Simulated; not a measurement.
Run report: C₄H, single-point calculation

- system: C₄H (slab, 10 atoms in the cell)
- method: DFT PBE+D3(BJ), scalar-relativistic, plane waves, PAW, PAW set soft_1, no spin polarisation

The structure derives from an entry of the Crystallography Open Database. Figures and captions count atoms from 1; the log counts them from 0 in places.

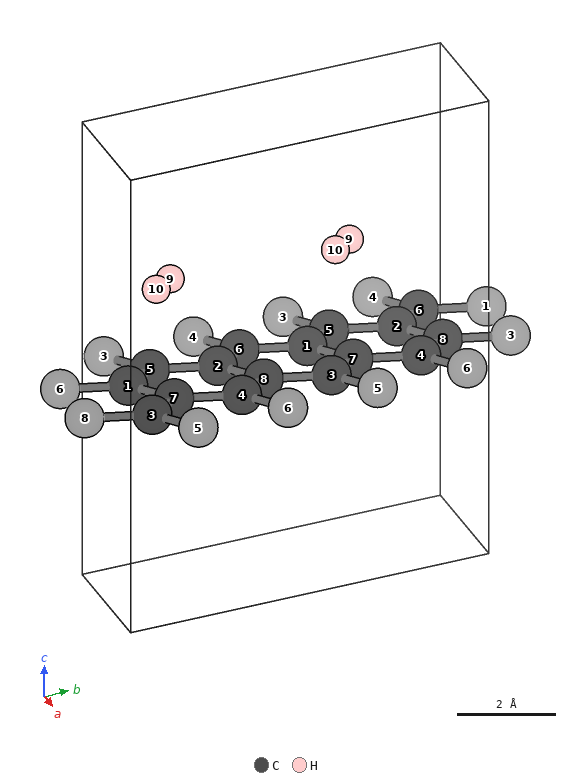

**Figure 1.** The structure as given in the input (ball-and-stick view of the 1 × 2 repeat of the cell, with the vacuum cut short, seen slightly off an axis; neighbours outside the cell are drawn fainter; atoms are numbered from 1 in the order of the input). An atom can appear more than once, as a periodic image.

Key numbers

| quantity | value |
| --- | --- |
| outcome | converged |
| electrons treated | 34 |
| free energy | −2039.6560 eV |
| vacuum level above the Fermi level, top face | 4.45 eV |
| vacuum level above the Fermi level, bottom face | 4.27 eV |
| Fermi energy | −2.133 eV |
| gap on the k-point mesh | 0.03 eV |
| vacuum level above the Fermi level (upper face) | 4.45 eV |
| largest force (length of the vector) | 3.391 eV/Å |
| hardware | 1 thread of Arm Neoverse V2, 24 GiB of memory available, shared host |
| wall time | 14 s |
| peak memory | 0.47 GiB |

Warnings of the run: the structure was made exactly symmetric; the exchange-correlation potential is rough where the density is thin.

Input file
```yaml
crystal:
  lattice:
    - [4.9313048818, 0.0, 0.0]
    - [-2.4656524409, 4.2706353015, 0.0]
    - [0.0, 0.0, 18.0000331943]
  atoms:
    - { symbol: C, position: [0.3333333333, 0.1666666667, 0.2222236565] }
    - { symbol: C, position: [0.3333333333, 0.6666666667, 0.2222236565] }
    - { symbol: C, position: [0.8333333333, 0.1666666667, 0.2222236565] }
    - { symbol: C, position: [0.8333333333, 0.6666666667, 0.2222236565] }
    - { symbol: C, position: [0.1666666667, 0.3333333333, 0.2222218124] }
    - { symbol: C, position: [0.1666666667, 0.8333333333, 0.2222218124] }
    - { symbol: C, position: [0.6666666667, 0.3333333333, 0.2222218124] }
    - { symbol: C, position: [0.6666666667, 0.8333333333, 0.2222218124] }
    - { symbol: H, position: [0.6962023835, 0.3037976165, 0.3666678346] }
    - { symbol: H, position: [0.8037976165, 0.1962023835, 0.3666678346] }
basis:
  ecutwfc: 420
kpoints:
  mp_grid: { grid: [6, 6, 1] }
hamiltonian:
  xc: pbe
  pseudopotentials: { kind: paw, paw: { folder: soft_1 } }
  dispersion: d3bj
scf:
  occupations: { method: gaussian, width: 0.1 }
output:
  forces: true
  eigenvalues: true
  write_density: true
  write_potential: true
  elf: true
  volumetric_format: npy
efield:
  axis: 3
  dipole_correction: true
  ramp_width: 0.04
```

Run as:
```bash
dft run input.yaml --threads 1 --pin off --max-ram 3072MiB --backend cpu --events-out ev --progress --plain --runs-dir out
```

Output
```
Warning: the atoms were moved onto the symmetric positions of the space group found under crystal.symmetry.tolerance 1.0e-5 (fractional; no operation is sought that the atoms, as they stand in a round, miss by more than twice it, and no atom is moved by as much as it), and the run uses the moved positions. Before a round's move an operation carried an atom to 3.32e-5 Å from where it should land, the largest such distance. Atom 0 (counting from 0) moved farthest, by 1.66e-5 Å; the longest move in fractions of the cell, of whichever atom, is 0.09 of the tolerance, in 1 round. To run the atoms as typed, lower crystal.symmetry.tolerance until the operations that they miss are no longer found, or set crystal.symmetry.detect: false (a key that needs symmetry detection or time reversal refuses this as the deck is read). The positions used, in the order of the run's atom list: position: [0.3333333333, 0.1666666667, 0.22222273445000001]; position: [0.3333333333, 0.6666666667, 0.22222273445000001]; position: [0.8333333333, 0.1666666667, 0.22222273445000001]; position: [0.8333333333, 0.6666666667, 0.22222273445000001]; position: [0.1666666667, 0.3333333333, 0.22222273445000001]; position: [0.1666666667, 0.8333333333, 0.22222273445000001]; position: [0.6666666667, 0.3333333333, 0.22222273445000001]; position: [0.6666666667, 0.8333333333, 0.22222273445000001]; position: [0.6962023835, 0.3037976165, 0.3666678346]; position: [0.8037976165, 0.1962023835, 0.3666678346]; The lattice was moved too: crystal.lattice keeps the space group found at crystal.symmetry.tolerance 1.0e-5 only nearly: the operation that it misses by the most changes a squared length by the fraction 2.23e-11. The run uses the lattice that is a stretch of the typed one, with no rotation, onto the one that keeps every operation to a double's rounding (on a very oblique basis the stretch itself rounds by more); the deck's lattice vector that moved farthest moved by 2.75e-11 Å. To run the lattice as typed, set crystal.symmetry.detect: false, as for the atoms. crystal.lattice made exact, in Å and degrees: [[4.931304881823808, 1.3745272045354223e-11, 0.0], [-2.4656524409, 4.270635301472509, 0.0], [0.0, 0.0, 18.0000331943]]. Pasted over the deck's crystal.lattice, beside positions in fractional coordinates, it runs the same cell (given as lengths and angles, that cell in the form's own orientation, a rigid turn of the misfit's size from the one run here, for which a checkpoint.post_process_only pass over this run's state can be refused: where this run relaxes nothing, give such a pass this deck's own crystal.lattice, as typed; behind a relaxation, as crystal.lattice, the state's own cell, identity.cell in its checkpoint.json), and a matrix so pasted ends this notice, except on a very skew basis of the lattice, where the rounding of the pasted numbers themselves can read as a misfit: the cell is then moved again, and that move is told again. The lattice as run is in this notice's lattice.as_run_ang field (Run.prep()["deck_notices"] in Python, the deck_notice line of an events file, deck_notices of dft run --dry-run=json, or deck_notices in record.json in the deck's checkpoint.write directory).
Engine: dft, aarch64-unknown-linux-gnu
Pseudopotentials: kind: paw
Pseudopotential: C, paw, valence charge 4, recommended cutoff 420 eV (normal), [file]
Pseudopotential: H, paw, valence charge 1, recommended cutoff 420 eV (normal), [file]
Functional definition: PBE
  parameter kappa = 0.804
  parameter beta = 0.06672455060314922
  exchange = pbe_x(kappa = kappa, mu = beta*pi^2/3)
  correlation = pbe_c(beta = beta)
Crystal: 10 atoms, lattice volume = 379.077 Å³
Basis set: ecut = 420 eV, 7375 PW (Γ), exchange–correlation on 72×72×250 points (8 copies of the dense FFT grid, shifted against one another)
Bands: 27, of which v1, the nominal top of the filled ones, is band 17 counted from 1 (16 counted from 0)
Symmetry: 4 space group operations
Space group: Cmm2 (ITA 35), of the structure as read, at distance tolerance 7.2e-5 Å
k-points: 13 of 36
Non-local potential: C, projectors of the file, l = 0: 2, l = 1: 2, l = 2: 1
Non-local potential: H, projectors of the file, l = 0: 2, l = 1: 1
PAW form: soft (Blöchl's): semilocal exchange-correlation on the pseudo side does not see the compensation charge
PAW one-centre angular grid: C, 110 points (default); XC on 64 Gauss nodes
PAW one-centre angular grid: H, 110 points (default); XC on 64 Gauss nodes
Initial wavefunctions: pseudopotential atomic-orbital guess
Functional: x = pbe(κ = 0.804, μ = 0.2195149727645171), c = pbe(β = 0.06672455060314922)
SCF iter   1: F=—  HF=-2044.548062 eV  |F-HF|=—  |Δ(HF+E_count)|=         —  Δρ=5.76e-2  dr2=1.14e1  ethr=3.10e-3  p=0.000 e·Å  D=2.69e-6 V/Å  ΔV_dip=-0.00 eV  dr2_dipole=1.91e-5  V_vac-E_F(+/−)=8.26/8.26 eV  ⟨swp⟩=7.2  Hψ=2003  notcnv=0  defer=6
efield: sawtooth ramp at fractional position 0.7744 (placed from the atoms, in the widest stretch of the axis that holds none; the zero of the levels goes with the place), width 0.0400; the density the first Hamiltonian is built on has a dipole p = 0.000 e·Å; the dipole correction subtracts the counter field D = 2.69e-6 V/Å, which shifts the + side's vacuum level by -0.00 eV against the − side's; the planar-averaged density in the ramp window peaks in size at 1.7e-6 e/Å³
preconditioner: auto → LDOS  [metal: Δε(μ)=0.022 eV  Ē_g=15.755 eV  σ=0.100 eV  W_gap=0.12  n_scr=52 (ndim 8)  ℏωp=11.0 eV  f_vac=0.686  D(μ)=1.24/eV (n_scr^D=4)  β→1.0]
SCF iter   2: F=—  HF=-2039.799893 eV  |F-HF|=—  |Δ(HF+E_count)|=    4.75e0  Δρ=1.51e-2  dr2=5.96e-1  ethr=3.10e-3  p=-0.006 e·Å  D=-3.02e-3 V/Å  ΔV_dip=0.05 eV  dr2_dipole=8.24e-5  V_vac-E_F(+/−)=3.72/3.67 eV  ⟨swp⟩=3.9  Hψ=1049  notcnv=0  defer=32
SCF iter   3: F=—  HF=-2039.655676 eV  |F-HF|=—  |Δ(HF+E_count)|=   1.44e-1  Δρ=1.09e-3  dr2=4.94e-3  ethr=1.75e-3  p=-0.024 e·Å  D=-1.17e-2 V/Å  ΔV_dip=0.21 eV  dr2_dipole=9.94e-6  V_vac-E_F(+/−)=4.60/4.39 eV  ⟨swp⟩=3.2  Hψ=793  notcnv=0  defer=30
SCF iter   4: F=—  HF=-2039.656053 eV  |F-HF|=—  |Δ(HF+E_count)|=   3.77e-4  Δρ=1.34e-4  dr2=6.95e-5  ethr=1.45e-5  p=-0.020 e·Å  D=-9.32e-3 V/Å  ΔV_dip=0.17 eV  dr2_dipole=1.08e-6  V_vac-E_F(+/−)=4.45/4.28 eV  ⟨swp⟩=2.1  Hψ=639  notcnv=0  defer=30
SCF iter   5: F=—  HF=-2039.656017 eV  |F-HF|=—  |Δ(HF+E_count)|=   3.55e-5  Δρ=2.88e-5  dr2=2.85e-6  ethr=2.04e-7  p=-0.022 e·Å  D=-1.03e-2 V/Å  ΔV_dip=0.19 eV  dr2_dipole=1.38e-8  V_vac-E_F(+/−)=4.46/4.27 eV  ⟨swp⟩=2.5  Hψ=631  notcnv=0  defer=30
SCF iter   6: F=-2039.656021 eV  HF=-2039.656020 eV  |F-HF|=4.49e-7  |Δ(HF+E_count)|=   3.06e-6  Δρ=4.46e-6  dr2=8.51e-8  ethr=2.94e-10  p=-0.021 e·Å  D=-1.02e-2 V/Å  ΔV_dip=0.18 eV  dr2_dipole=3.11e-9  V_vac-E_F(+/−)=4.45/4.27 eV  ⟨swp⟩=23.4  Hψ=3614  notcnv=0
SCF 1 converged in 6 iterations: F = -2039.656021 eV  dr2 = 8.51e-8
  greatest PAW one-centre occupation: 0.673 electrons in one spin orbital (limit 2), on the C atom at site 6 (counted from 0), in its partial waves of l = 0
```

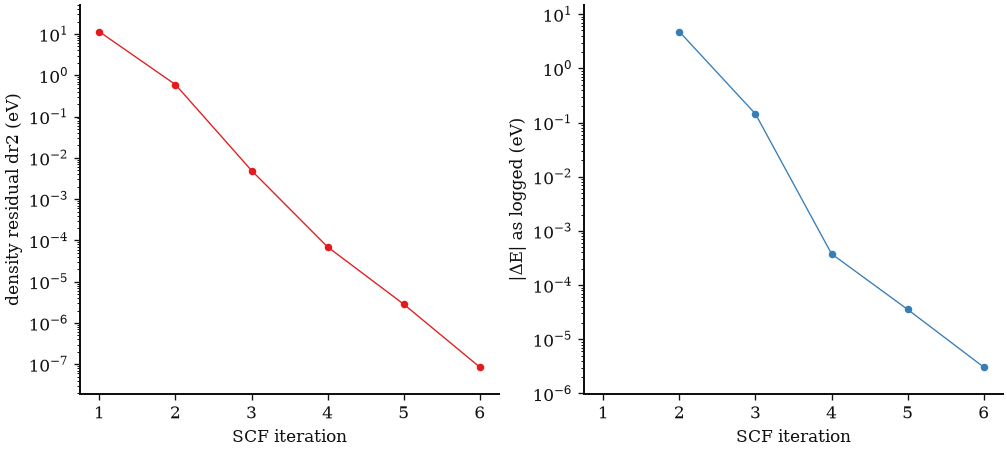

**Figure 2.** Convergence of the self-consistent field: density residual dr2 and size of the energy change against the SCF iteration. The residual falls at every step.

```
WARN: The output density's exchange-correlation potential varies sharply where the density is thin. Do not read a vacuum level from v_tot or v_xc, or from such a field of the output density. On a cell that repeats whose density bears no net charge and no dipole along the vacuum's axis use v_es (v_loc + v_h of the components); under efield.dipole_correction with no amplitude use v_es + v_field, which holds any external_charges[].barrier, or the levels of the report's work_function block, which leave it out; under a non-zero efield.amplitude the vacuum is tilted and has no level; on a cell that repeats and bears such a dipole with no correction it is tilted too, and efield.dipole_correction with no amplitude gives each side of its ramp a level where efield: is served; in a cell that repeats whose density bears a net charge (total_charge, or a fill off its count) it is curved and has none; of a slab under crystal.periodic whose density bears no net charge use v_es, which has a level on each side, short of where the two are joined; of another it falls or rises all the way out and has none; of a slab beside external_charges read slab_vacuum_level instead, which it has where they leave it neutral. The grid or the basis barely resolves most such structure, and the values can differ between equally converged runs; as a rule a tighter scf.convergence.dr2_threshold does not remove it. Where the density itself ripples (under the LDA too) a higher basis.ecutwfc lessens it. The files hold the spikes' plane waves up to the density's cutoff. Files: v_tot_of_output_density and the like, and their columns of v_z.tsv (output.write_potential); v_xc_of_output_density and the like, and their columns of v_comp_z.tsv (output.write_potential_components). Measured: with its Gaussian average of σ = 0.25 Å subtracted twice, the exchange-correlation potential is over 0.1 eV at 1482 of the grid points where the equally averaged density (valence and model cores) is under 1e-3 e/Å³, and 0.988 eV at the most among them, at an averaged density of 9.8e-4 e/Å³. The input density's (outcome.potential() and, of a run that writes arrays, v_tot and v_xc) is over 0.1 eV, so measured, at 5116 points of its own thin density, 0.993 eV at the most. See output.write_potential in the manual, Limitations
SCF converged after 6 iterations
Free energy (F): -2039.656021 eV
Harris-Foulkes:  -2039.656020 eV  (|F-HF|=4.49e-7)
Internal energy: -2039.649889 eV  (E = F + TS)
E sigma→0 (E₀):  -2039.652955 eV
Entropy (-TS):   -0.006132 eV (-0.613 meV/atom)
Fermi energy:    -2.133200 eV
Dipole field:    D = -0.010139 V/Å  (p = -0.021241 e·Å, saw-weighted, corrected)
Work function:   Φ+ = 4.4545 eV   Φ− = 4.2719 eV
Levels:          The Fermi level and band energies are counted from a zero that moves with the ramp; work functions are not
--- Per-component energies (eV) ---
  E_band       = -375.548054
  E_kinetic    = 731.759462
  E_local      = -12138.851187  (includes V_loc(G=0)·N_el)
  E_nonlocal   = 188.633983
  E_hartree    = 5695.495303
  E_xc         = -392.042758
  E_vxc        = -483.635476  (∫ρ·V_xc dr)
  E_paw        = -801.828682  (= ΣΔE_a)
  E_vpaw       = -64.042194  (= ΣTr[D̂ρ^β])
  E_aug_tail   = -0.001675  (compensation charges beyond the density's cutoff)
  E_efield     = 0.000108  (sawtooth field / dipole correction)
  E_vefield    = -0.395215  (∫n·V_field dr)
  E_ewald      = 4678.023130
  E_disp       = -0.837573  (pairwise vdW)
  E_smearing   = -0.006132  (= −TS)
  E_closure    = -0.000000  (closes the sum)
  Σ components = -2039.656021   (vs F -2039.656021, Δ=0.00e0)
--- Forces (eV/Å), atoms counted from 1 ---
  atom   1  C      0.06662339     0.00422479    -0.00253225
  atom   2  C      0.01619440    -0.00934984     0.03712863
  atom   3  C      0.02090402    -0.01206894    -0.18848856
  atom   4  C      0.02965292    -0.05980995    -0.00253225
  atom   5  C     -0.06662339    -0.00422479    -0.00253225
  atom   6  C     -0.01619440     0.00934984     0.03712863
  atom   7  C     -0.02090402     0.01206894    -0.18848856
  atom   8  C     -0.02965292     0.05980995    -0.00253225
  atom   9  H      2.93375952    -1.69380685     0.15614534
  atom  10  H     -2.93375952     1.69380685     0.15614534
  max |Σ_I F_I| component: 5.58e-4 eV/Å
--- Band table (eV; the first three rows and the last of 13) ---
  k-point 0: bands = ["-21.6530", "-16.4120", "-16.4078", "-16.4070", "-15.3768", "-15.3760", "-15.3712", "-9.8691", "-8.5577", "-8.5559", "-8.5553", "-7.3736", "-5.1650", "-5.1640", "-4.5097", "-4.4945", "-4.4287", "-0.4981", "-0.4676", "-0.4507", "1.4862", "2.0273", "2.6447", "3.3835", "3.8035", "3.9474", "5.2528"]
  k-point 1: bands = ["-21.4891", "-17.6735", "-16.8064", "-16.8057", "-14.7100", "-14.7089", "-13.8667", "-9.6783", "-9.0400", "-9.0395", "-8.3934", "-7.3711", "-5.8163", "-5.5039", "-5.2896", "-4.6168", "-4.5594", "-0.2061", "-0.1760", "0.6086", "1.6759", "2.1381", "2.7133", "3.2874", "4.0281", "4.1627", "5.3357"]
  k-point 2: bands = ["-20.9991", "-19.0699", "-17.2231", "-17.2228", "-13.5404", "-13.5398", "-11.7642", "-10.1837", "-10.1833", "-9.1200", "-7.9183", "-7.4745", "-7.4409", "-6.5640", "-6.2984", "-4.8053", "-4.7344", "0.3613", "0.3881", "1.8409", "2.4796", "2.7796", "3.1500", "3.6431", "4.3726", "4.6822", "4.9967"]
  k-point 12: bands = ["-20.1915", "-20.1860", "-17.3715", "-17.3706", "-12.6657", "-12.6630", "-11.0920", "-11.0893", "-9.5611", "-9.5563", "-8.3735", "-8.0403", "-7.1824", "-7.1796", "-7.0467", "-4.8752", "-4.7790", "0.5939", "0.6841", "1.1807", "3.4856", "3.5951", "3.9858", "4.4001", "4.6977", "5.0900", "5.0920"]
```

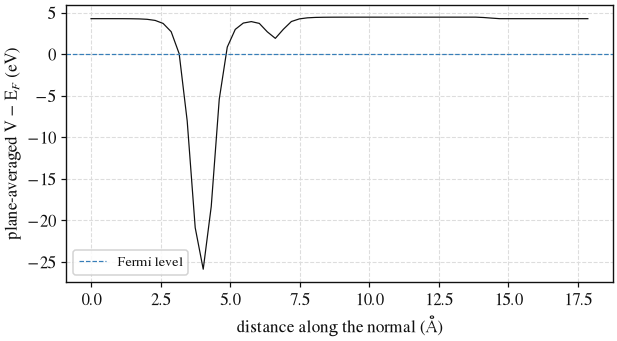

**Figure 3.** Plane average of the electrostatic potential energy of an electron across the cell, from the Fermi level. The vacuum level lies 4.45 eV above the Fermi level on the upper side and 4.27 eV on the lower.

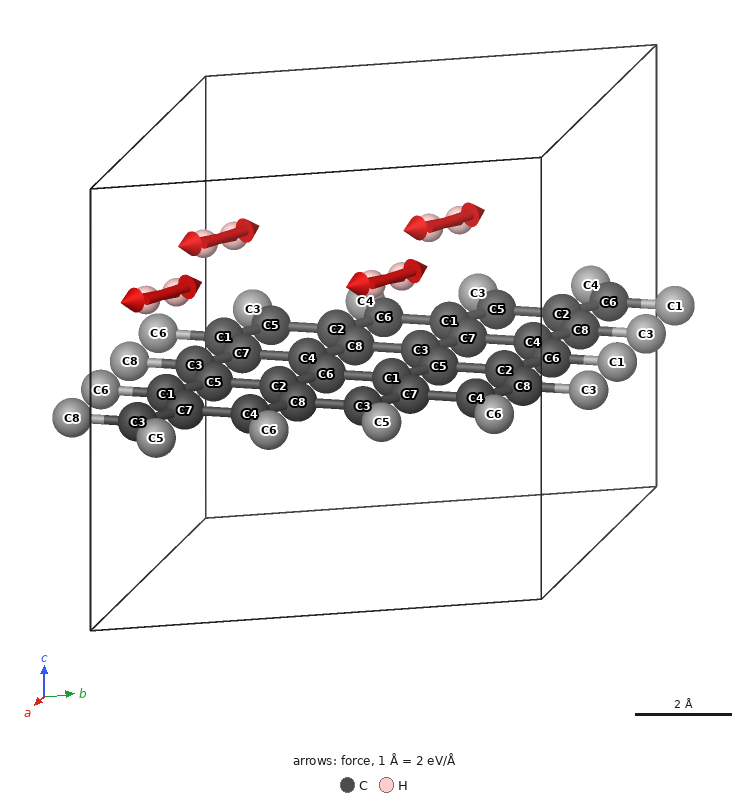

**Figure 4.** Forces on the atoms as red arrows (ball-and-stick view of the 2 × 2 repeat of the cell, with the vacuum cut short, seen slightly off an axis; neighbours outside the cell are drawn fainter; atoms are numbered from 1 in the order of the input); the smallest are left out. The largest act on H9, H10 (3.39 eV/Å). The geometry is not a stationary point of this energy.

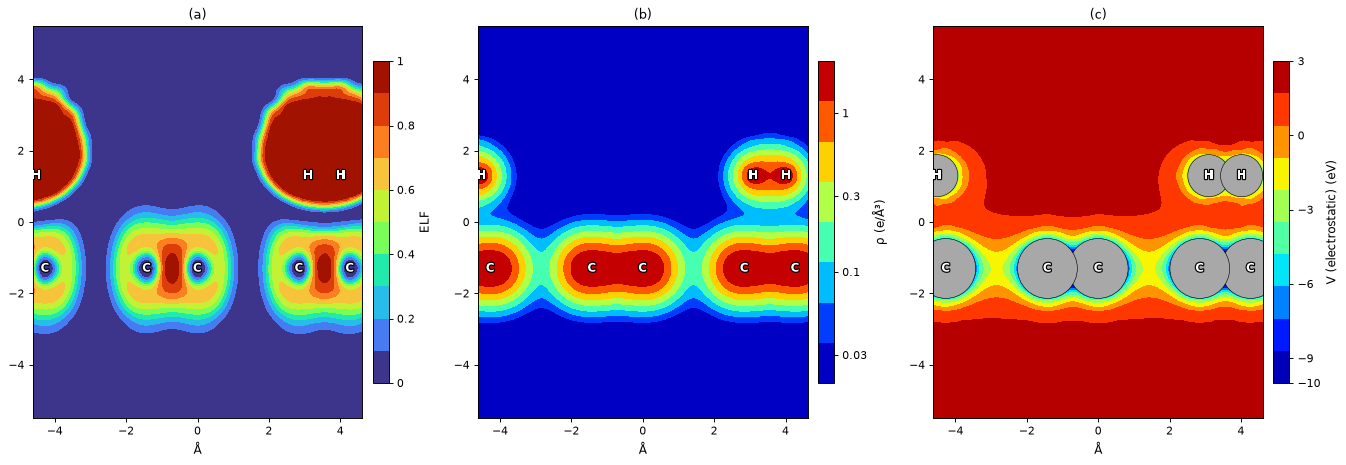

**Figure 5.** (a) electron localisation function; (b) valence charge density (pseudo); (c) electrostatic potential (local pseudopotential plus Hartree) felt by an electron on the (110) plane of the calculation cell, a cut from vacuum to vacuum. Grey discs, where drawn, cover atomic cores. Atoms in the plane: C and H. The density dies away to nearly zero in the vacuum. The fields are those of the smooth PAW valence density.
